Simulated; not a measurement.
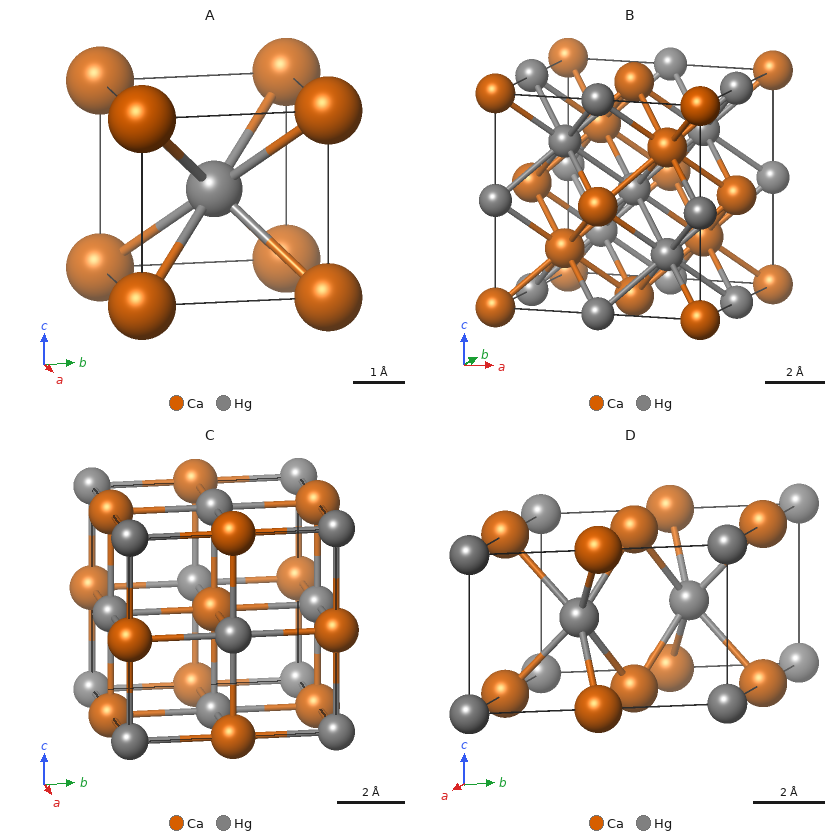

Four structures of CaHg, each relaxed to rest (conventional cells in solid outline, small ones repeated, each panel with its own scale). Method: DFT PBE, scalar-relativistic, plane waves, PAW, without spin polarisation.

Name the structure in each panel.

Answer. A: caesium chloride (CsCl, B2) type, Pm-3m; B: 16 atoms a cell on a face-centred cubic lattice, Fd-3m; C: rock salt (NaCl type), Fm-3m; D: 6 atoms a cell on a primitive hexagonal lattice, P6/mmm.

Rank them by energy, lowest first.

Answer. A, then C (+136 meV/atom), B (+230 meV/atom) and D (+336 meV/atom), energies at zero smearing.

Collect the results in a table.

Answer.
| panel | structure | E − E(lowest) (meV/atom) | volume (Å³/atom) | gap (eV) |
| --- | --- | --- | --- | --- |
| A | Pm-3m | 0 | 27.4 | metal |
| C | Fm-3m | 136 | 31.7 | metal |
| B | Fd-3m | 230 | 25.3 | metal |
| D | P6/mmm | 336 | 37.0 | metal |

Some of these may be structure types tried for this composition rather than known phases, and the most stable form need not be among them. Gaps are taken on the k-mesh, the band path or extra points of each run.

Wall times: PBE single point (4 atoms), 5.4 s on 2 threads; PBE cell relaxation (3 runs, 2 to 6 atoms), 13 to 63 s each on one thread. They ran on various AMD EPYC and Arm Neoverse processors. This isn't a like-for-like benchmark. The hosts were shared, and the program was a development build.
